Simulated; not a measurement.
```
W N
1.0
     5.00336    0.00000    0.00000
     0.00000    8.61168    0.00000
    -1.68469    0.00000    5.08048
W N
8 12
Direct
  0.33784 0.33147 0.00907
  0.83784 0.83147 0.00907
  0.32251 0.00000 0.98429
  0.82251 0.50000 0.98429
  0.33784 0.66853 0.00907
  0.83784 0.16853 0.00907
  0.00816 0.50000 0.52139
  0.50816 0.00000 0.52139
  0.40619 0.50000 0.74986
  0.90619 0.00000 0.74986
  0.42152 0.16650 0.74713
  0.92152 0.66650 0.74713
  0.42152 0.83350 0.74713
  0.92152 0.33350 0.74713
  0.07772 0.65815 0.25056
  0.57772 0.15815 0.25056
  0.09633 0.00000 0.25293
  0.59633 0.50000 0.25293
  0.07772 0.34185 0.25056
  0.57772 0.84185 0.25056
```

Space group Cm; the calculation finds a residual pressure of about 3 GPa at this fixed cell. Spin-orbit coupling, left out here, splits and shifts the levels of such heavy elements, by tenths of an eV up to several eV. The cell comes from a database of computed structures, not from a measurement.

These are results of an electronic-structure code, DFT PBE, scalar-relativistic, plane waves, PAW, not measurements.

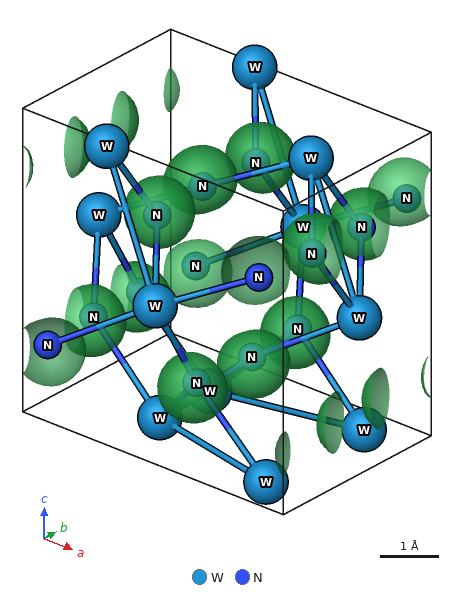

W$_{2}$N$_{3}$. Density of the Kohn–Sham states from −18.0 to −14.6 eV about the Fermi level (a separate group of bands (semicore or deep states)), scaled to one electron a cell: green surface at 0.04 1/Å³, in the conventional cell seen slightly off an axis.

The plotted fields are those of the smooth pseudo-waves, so they aren't physical inside the PAW spheres.

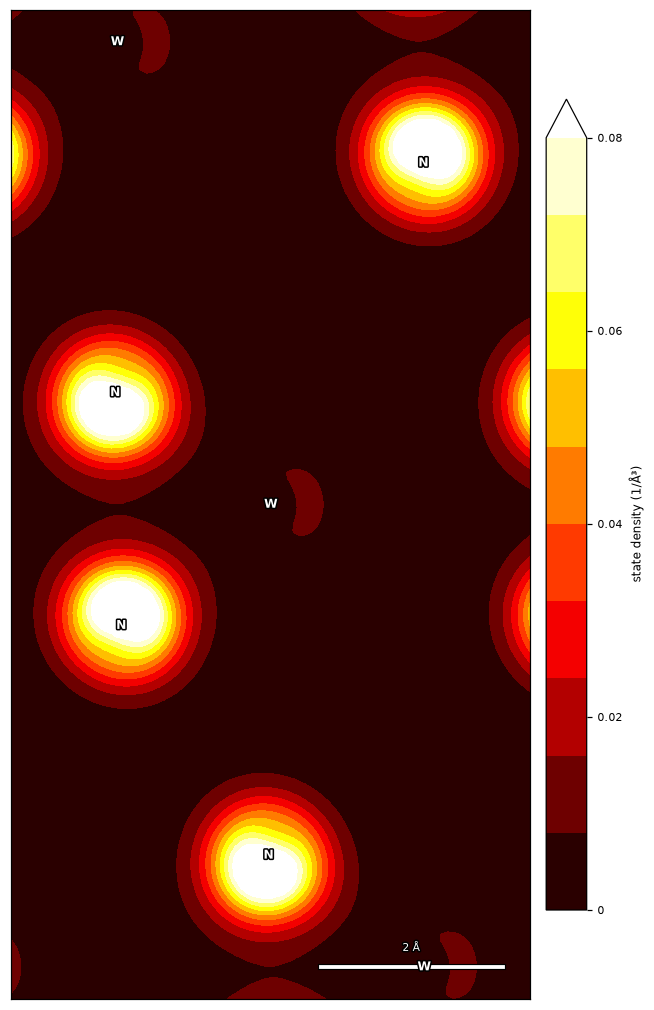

Also shown: a map on the (010) plane of the conventional cell.

> Describe these states.

Löwdin projections on the PAW files' atomic orbitals give N 2s (70 %), W 5d (20 %) and W 6s (10 %).
- In space (atomic cells sized by Bader volumes) the density divides as N about 85 % and W about 15 %.
- The group holds 12 electrons when full, in the cell of the calculation (10 atoms).

Run times: of two timed runs behind this (inputs of 10 atoms), the shorter took 22 s of wall time and the longer 1.7 min, on 2 threads of AMD EPYC 7R43 (Zen 3). Launch command: `dft run input.yaml --threads 2 --pin off --max-ram 4096MiB --backend cpu --events-out ev --progress --plain --runs-dir out`. The hosts were shared, and the program was a development build.
